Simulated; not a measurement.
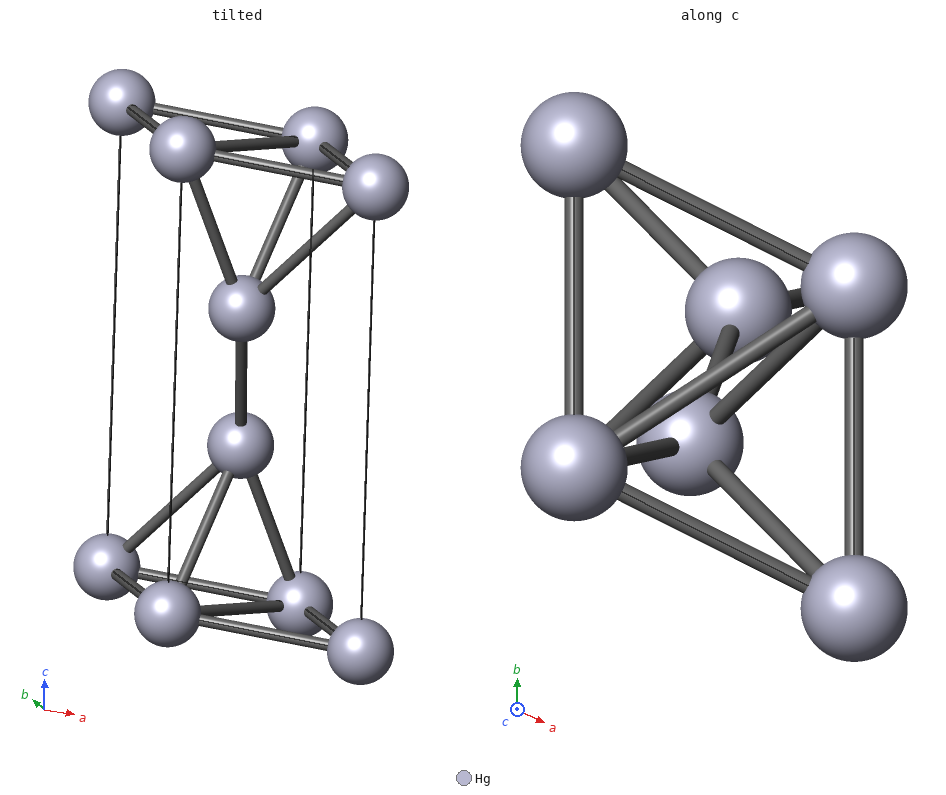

Crystal structure, ball-and-stick style, seen slightly off an axis and along the c axis. Atoms at the boundary of the conventional unit cell (the box) are drawn once for each face, edge or corner they touch.

The box has a = 3.32 Å, b = 3.41 Å, c = 8.30 Å, α = 95.86°, β = 96.63°, γ = 115.57°.

Q: How many atoms count towards one cell?

A: 3 (mercury), counting shared atoms by their share.

Q: Which space group does it belong to?

A: P-1 (No. 2), with Hg on 2i and Hg on 1a.

Q: Is the bonded network molecular, chain-like, layered or three-dimensional?

A: The bonds build a three-dimensional framework.

Starting structure: a structure listed in the Materials Project. Earlier steps of the study may have refined or changed the cell and positions. It was the input of a calculation with the program.

Cost: the PBE+U single point behind this (3 atoms in its input) took 12 s of wall time on one thread (processor not recorded). The program was a development build.
